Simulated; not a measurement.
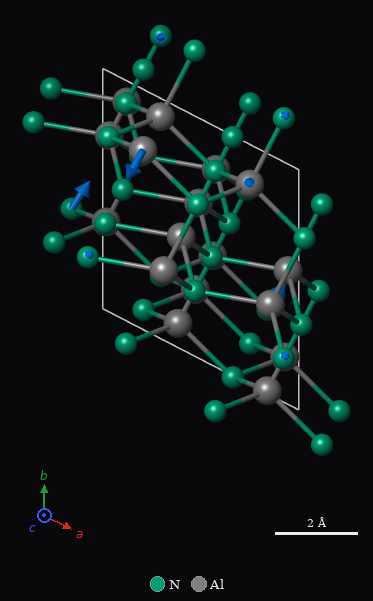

A (1 1 1) slab of AlN as cut from the relaxed bulk. The blue arrows show how the atoms are displaced, at true length. The picture is a ball-and-stick view of the cell of the calculation, outlined in the plane, without the vacuum, seen along the c axis.

All numbers below come from DFT PBEsol, scalar-relativistic, plane waves, PAW. Set-up: plane-wave cutoff 420 eV; occupations gaussian; no spin polarisation. The k-mesh is chosen for each cell (12×12×6, 6×5×1). Smearing widths differ between the runs.

> What was done to the structure, and with what result?

The atoms of the slab are relaxed at the bulk's in-plane cell. The surface energy (mean of the two faces) falls from 4.04 to 3.33 J/m². The top spacing, between the AlN and AlN planes, goes from 0.74 to 0.70 Å (−6.2 %), the bottom one (AlN to AlN) from 0.74 to 0.64 Å (−13.7 %). The top plane rumples by 0.08 Å. The cell stays as it was. The atom that moves furthest relative to the structure's centre is an Al atom (0.88 Å at 76° to the normal (−c side)). Largest moves by element: Al 0.88 Å, N 0.83 Å. Near-neighbour distances before and after: Al–N 3.080 → 1.995 to 2.008 Å, Al–Al 3.073 → 2.447 to 2.595 Å, Al–N 1.904 → 1.820 to 2.024 Å, Al–N 1.891 → 1.800 to 1.955 Å. New contacts form: Al–Al (3.07 → 2.45 Å), Al–N (3.08 → 1.99 Å), Al–N (3.08 → 2.01 Å).

Wall times, where recorded: PBEsol single point (2 runs, 4 to 34 atoms), 5 to 56 s each on 1 to 4 threads; PBEsol relaxation (34 atoms), 9.7 min on 4 threads. They ran on Intel Xeon 6975P-C (Granite Rapids) or Intel Xeon Platinum 8259CL (Skylake/Cascade Lake). The times give a sense of scale, and aren't a controlled comparison. The hosts were shared with other jobs. The program was a development build.
